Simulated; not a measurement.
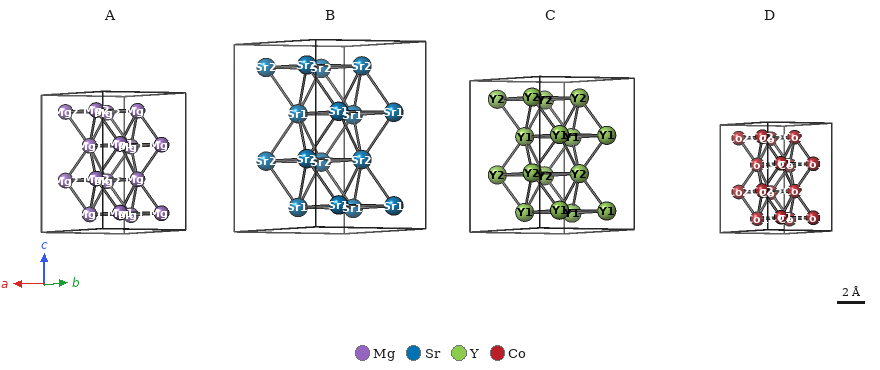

One structure type (space group P6_3/mmc for the parent) with different elements on its sites, each relaxed in cell and atoms to zero pressure (within 0.1 GPa). Style: ball-and-stick. Shown: the cell of the calculation, repeated to show the pattern, from a free direction.

These are results of DFT PBE, scalar-relativistic, plane waves, PAW, not measurements. (plane-wave cutoff 420 eV; occupations gaussian; smearing width 0.1 eV) The k-mesh is chosen for each cell (15×15×8, 12×12×6, 21×21×10). Spin polarisation is switched on in some of the runs only.

Q: Give the formulas, and rank the crystals by volume per atom, smallest first.

A: D = Co (10.9 Å³), A = Mg (22.9 Å³), C = Y (32.8 Å³), B = Sr (55.3 Å³).

Time and hardware: 4 of the runs behind this (PBE cell relaxation; inputs of 2 atoms) took 14 s to 2.2 min of wall time each, on one thread of Arm Neoverse N1. The hosts were shared, so the times are rough. The program was a development build.
